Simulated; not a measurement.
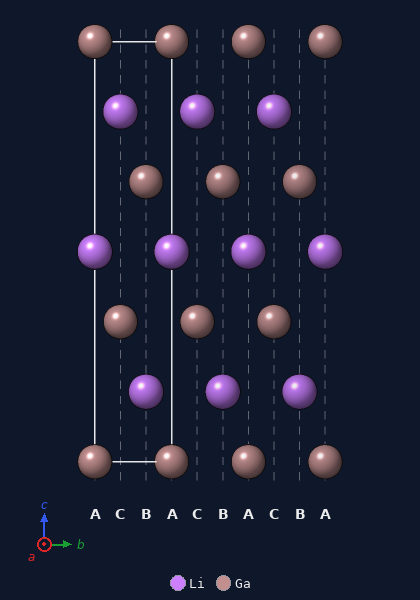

Projection along an edge of the hexagonal mesh, stacking direction c upwards. The dashed lines mark the three columns A (0, 0), B (1/3, 2/3) and C (2/3, 1/3). The sequence starts with the first layer at or above the cell's origin.

LiGa: the geometry relaxed with the program, DFT r2SCAN, scalar-relativistic, plane waves, PAW.

> Give the sequence of layers in one repeat, with element and column.

Ga(A) – Li(B) – Ga(C) – Li(A) – Ga(B) – Li(C) (six layers in 13.61 Å).

> Taking all atoms as equal spheres, what packing is it?

As equal spheres, ABCABC: cubic close packing.

Time and hardware: the r2SCAN cell relaxation behind this (2 atoms in its input) took 34 s on 4 threads of Arm Neoverse V1, with a peak memory of 0.6 GiB. The host was shared with other jobs. The program was a development build.
